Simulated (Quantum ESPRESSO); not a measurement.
**TiSi: 7 runs along one coordinate**

System: TiSi (Amm2, 2 atoms in the cell).
Method: Kohn-Sham DFT of a periodic cell, r2SCAN, SG15 PBE 1.2, no spin polarisation (Quantum ESPRESSO 7.5).

The 7 runs differ only in the geometry, by an even scaling of the cell at fixed fractional positions. The structure derives from a Materials Project entry.

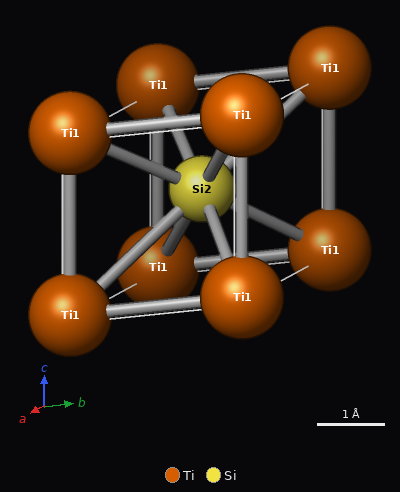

Figure 1. The structure of run 4 (ball-and-stick view of the cell of the calculation, seen slightly off an axis; atoms are numbered from 1 in the order of the input). An atom can appear more than once, as a periodic image.

**Input of run 4**
```
&CONTROL
  calculation = 'scf'
  prefix = 'pwscf'
  outdir = './tmp'
  pseudo_dir = './pseudo'
  tprnfor = .true.
  tstress = .true.
  disk_io = 'nowf'
/
&SYSTEM
  ibrav = 0
  nat = 2
  ntyp = 2
  ecutwfc = 70
  nbnd = 14
  input_dft = 'r2scan'
  occupations = 'smearing'
  smearing = 'fd'
  degauss = 0.00367493
  nosym = .true.
  nr1 = 40
  nr2 = 32
  nr3 = 32
/
&ELECTRONS
  conv_thr = 1d-08
  electron_maxstep = 120
  mixing_beta = 0.5
/
ATOMIC_SPECIES
Ti    47.8670 Ti_ONCV_PBE-1.2.upf
Si    28.0850 Si_ONCV_PBE-1.2.upf
CELL_PARAMETERS angstrom
   3.7989490000    0.0000000000    0.0000000000
   0.0000000000    1.8066970000    2.1394810000
   0.0000000000   -1.8066970000    2.1394810000
ATOMIC_POSITIONS crystal
Ti     0.0000000000    0.0448360000    0.0448360000
Si     0.5000000000    0.5566640000    0.5566640000
K_POINTS automatic
6 8 8 0 0 0
```

Command:
```bash
OMP_NUM_THREADS=1 mpirun -n 2 pw.x -nk 2 -in pw.in > pw.out
```

Lattice vectors (Å) and fractional positions of run 4:
```
   3.798949    0.000000    0.000000
   0.000000    1.806697    2.139481
   0.000000   -1.806697    2.139481
Ti  0.000000  0.044836  0.044836
Si  0.500000  0.556664  0.556664
```

Run 3 differs from it as follows:
```diff
-   3.7989490000    0.0000000000    0.0000000000
-   0.0000000000    1.8066970000    2.1394810000
-   0.0000000000   -1.8066970000    2.1394810000
+   3.7734519297    0.0000000000    0.0000000000
+   0.0000000000    1.7945711514    2.1251216345
+   0.0000000000   -1.7945711514    2.1251216345
```

**Results, with one run withheld**

| run | volume per atom (Å³) | free energy per atom, from the lowest run given (meV) | pressure (GPa) |
| --- | --- | --- | --- |
| 1 | 13.803 | 18.72 | 8.44 |
| 2 | 14.097 | 6.50 | 4.91 |
| 3 | 14.391 | ? | ? |
| 4 | 14.684 | 0.00 | −1.19 |
| 5 | 14.978 | 4.62 | −3.82 |
| 6 | 15.272 | 13.81 | −6.19 |
| 7 | 15.566 | 27.13 | −8.32 |

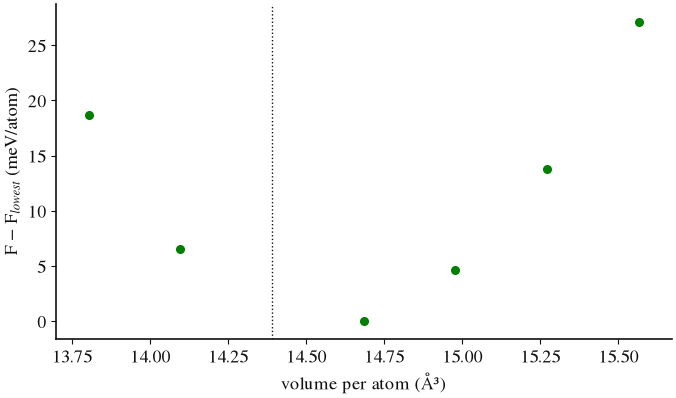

Figure 2. Free energy per atom of the runs given; the dotted line marks run 3.

Fit the runs given and predict run 3.

A cubic polynomial in V^(−2/3) (the Birch–Murnaghan form), fitted to the 6 runs given, misses them by at most 0.01 meV per atom. With x = V^(−2/3) − 0.16656 Å⁻², it reads F = 0.23059 − 1182.1 x + 5.1776e+05 x² − 21060 x³ (meV per atom). At run 3 it gives 0.46 meV per atom, and the run itself gives 0.45. The slope of the fit gives a pressure −dF/dV of 1.71 GPa there, and the run prints 1.71 GPa. The fit has its minimum at 14.561 Å³ per atom, where V d²F/dV² gives 142 GPa. Cell shape and fractional positions are held, so this is the stiffness under even scaling; the relaxed bulk modulus wasn't computed.

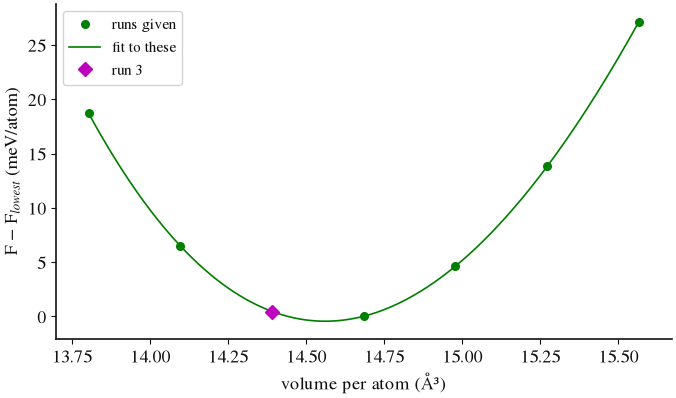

Figure 3. The fit and the withheld run.

**Some lines of the output (run 3)**
```
[...]
     number of k points=   196  Fermi-Dirac smearing, width (Ry)=  0.0037
     total energy              =    -123.29728373 Ry
     total energy              =    -123.33279015 Ry
     total energy              =    -123.32515823 Ry
     total energy              =    -123.35931431 Ry
     total energy              =    -123.36075659 Ry
     total energy              =    -123.36081667 Ry
     total energy              =    -123.36082639 Ry
     total energy              =    -123.36082702 Ry
     the Fermi energy is    13.7763 ev
!    total energy              =    -123.36082703 Ry
     The total energy is F=E-TS. E is the sum of the following terms:
     Computing stress (Cartesian axis) and pressure
          total   stress  (Ry/bohr**3)                   (kbar)     P=       17.08
```

Notes: Further notes kept with the run: potentials made for another functional. Points of doubt noted for this run: potentials made for another functional.

Cost: 7 timed runs behind this (r2SCAN single point; inputs of 2 atoms) took 81 to 97 s of wall time each (median 90 s), on 2 MPI ranks of Arm Neoverse V2. The hosts were shared, so the times are rough.
